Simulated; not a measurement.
Bi

The calculation's input:

```
crystal:
  lattice:
    - [3.238376246, 0.0, 0.0]
    - [0.0, 3.22164332, 0.0]
    - [-0.0804548793, 0.0, 6.4438887882]
  atoms:
    - { symbol: Bi, position: [0.54424725, 0.0, 0.74957789] }
    - { symbol: Bi, position: [0.45575275, 0.0, 0.25042211] }
hamiltonian:
  xc: pbe0
  pseudopotentials: { kind: paw }
kpoints:
  mp_grid: { grid: [6, 6, 4] }
scf:
  occupations: { method: fermi_dirac, width: 0.05 }
output:
  forces: true
  stress: true
  eigenvalues: true
  write_density: true
  write_potential: true
  elf: true
  volumetric_format: npy
```

Below, planes, directions and counts refer to the conventional cell (a = 3.24 Å, b = 3.22 Å, c = 6.44 Å, α = 90.00°, β = 90.72°, γ = 90.00°).

Space group P2/m; a cell that goes back to a database of computed crystals (as listed there, or changed since), not necessarily the ambient phase.

All numbers below come from Kohn-Sham DFT of a periodic cell, PBE0, built-in PAW.

Question: What will maps of the valence pseudo-density and electron localisation function show?

Answer: Bi–Bi (3.22 Å): ρ at the midpoint is about 0.23 e/Å³; the ELF is about 0.45 at the midpoint.

Question: Does the calculation give a band gap?

Answer: It is metallic or semimetallic at this level of theory: no gap opens.

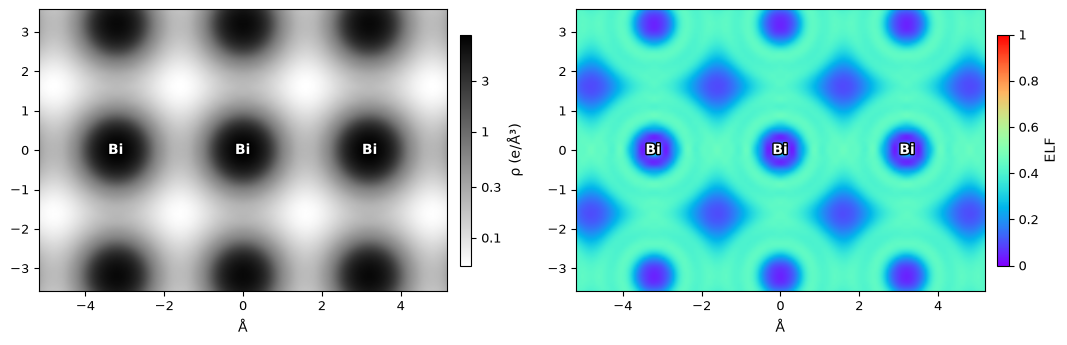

Computed valence pseudo-density and electron localisation function on the (100) plane of the conventional cell, in this order. Atoms just off the plane (Bi, 0.3 Å away) can leave unmarked features too.

In a PAW calculation such maps are meaningful between the atoms, not at the nuclei.

Cost: the PBE0 single point behind this (2 atoms in its input) took 22 s of wall time on one NVIDIA H100 GPU, with 2 threads of AMD EPYC 7R13 (Zen 3). The host was shared, and the program was a development build.
